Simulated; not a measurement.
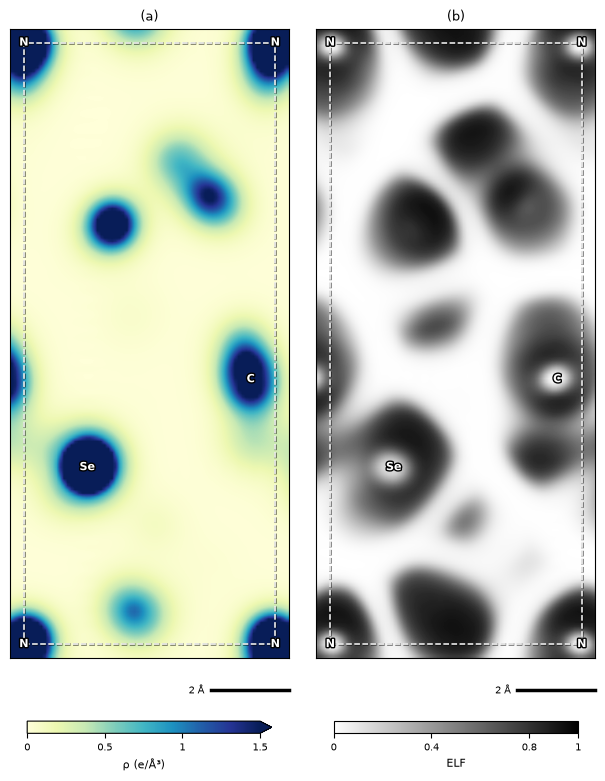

CSeN. (a) valence charge density (pseudo); (b) electron localisation function on the (100) plane of the conventional cell.

Space group P2₁2₁2₁; a structure from a database of computed crystals, not necessarily the ambient phase.

These are results of DFT PBEsol, scalar-relativistic, plane waves, PAW, not measurements.

Core electrons are frozen (PAW), and the valence fields are smoothed inside the atomic spheres.

Input

```
crystal:
  lattice:
    - [5.083124, 0.0, 0.0]
    - [0.0, 6.5357, 0.0]
    - [0.0, 0.0, 15.702506]
  atoms:
    - { symbol: C, position: [0.149041, 0.962888, 0.019036] }
    - { symbol: C, position: [0.350959, 0.037112, 0.519036] }
    - { symbol: C, position: [0.850959, 0.462888, 0.480964] }
    - { symbol: C, position: [0.117625, 0.791637, 0.721334] }
    - { symbol: C, position: [0.649041, 0.537112, 0.980964] }
    - { symbol: C, position: [0.382375, 0.208363, 0.221334] }
    - { symbol: C, position: [0.882375, 0.291637, 0.778666] }
    - { symbol: C, position: [0.617625, 0.708363, 0.278666] }
    - { symbol: Se, position: [0.138473, 0.335538, 0.150291] }
    - { symbol: Se, position: [0.42452, 0.478526, 0.891335] }
    - { symbol: Se, position: [0.861527, 0.835538, 0.349709] }
    - { symbol: Se, position: [0.361527, 0.664462, 0.650291] }
    - { symbol: Se, position: [0.07548, 0.521474, 0.391335] }
    - { symbol: Se, position: [0.92452, 0.021474, 0.108665] }
    - { symbol: Se, position: [0.638473, 0.164462, 0.849709] }
    - { symbol: Se, position: [0.57548, 0.978526, 0.608665] }
    - { symbol: "N", position: [0.287615, 0.921635, 0.961721] }
    - { symbol: "N", position: [0.544299, 0.139423, 0.266034] }
    - { symbol: "N", position: [0.955701, 0.860577, 0.766034] }
    - { symbol: "N", position: [0.455701, 0.639423, 0.233966] }
    - { symbol: "N", position: [0.712385, 0.421635, 0.538279] }
    - { symbol: "N", position: [0.787615, 0.578365, 0.038279] }
    - { symbol: "N", position: [0.044299, 0.360577, 0.733966] }
    - { symbol: "N", position: [0.212385, 0.078365, 0.461721] }
basis:
  ecutwfc: 420
kpoints:
  mp_grid: { grid: [6, 4, 2] }
hamiltonian:
  xc: pbesol
scf:
  occupations: { method: gaussian, width: 0.02 }
output:
  forces: true
  stress: true
  eigenvalues: true
  write_density: true
  write_potential: true
  elf: true
  volumetric_format: npy
relax:
  adjacent_minimum: "off"
  f_tol: 0.005
  max_steps: 80
  cell: { stress_tol: 0.05 }
```

Launched as:

```sh
dft run input.yaml --threads 4 --pin off --max-ram 9216MiB --backend cpu --events-out ev --progress --plain --runs-dir out
```

Below, planes, directions and counts refer to the conventional cell (a = 5.27 Å, b = 6.42 Å, c = 15.35 Å, α = 90.00°, β = 90.00°, γ = 90.00°).

The fields are those of the relaxed geometry.

> Interpret the plot.

The section cuts through C, Se and N sites.
Atoms just off the plane (C, 0.5 Å away, Se, 0.8 Å away and N, 0.4 Å away) can leave unmarked features too.
The density dies away to nearly zero in the voids.
The ELF also peaks beside Se, away from the bonds: lone-pair regions.

> Does the calculation give a band gap?

It is gapped, with a Kohn–Sham gap of 2.3 eV on the k-point mesh (the band edges may lie off the mesh, which would make the gap smaller).

The PBEsol cell relaxation behind this (24 atoms in its input) took 20 min of wall time on 4 threads of Arm Neoverse V1, with a peak memory of 2.2 GiB. The host was shared, so the time is rough. The program was a development build.
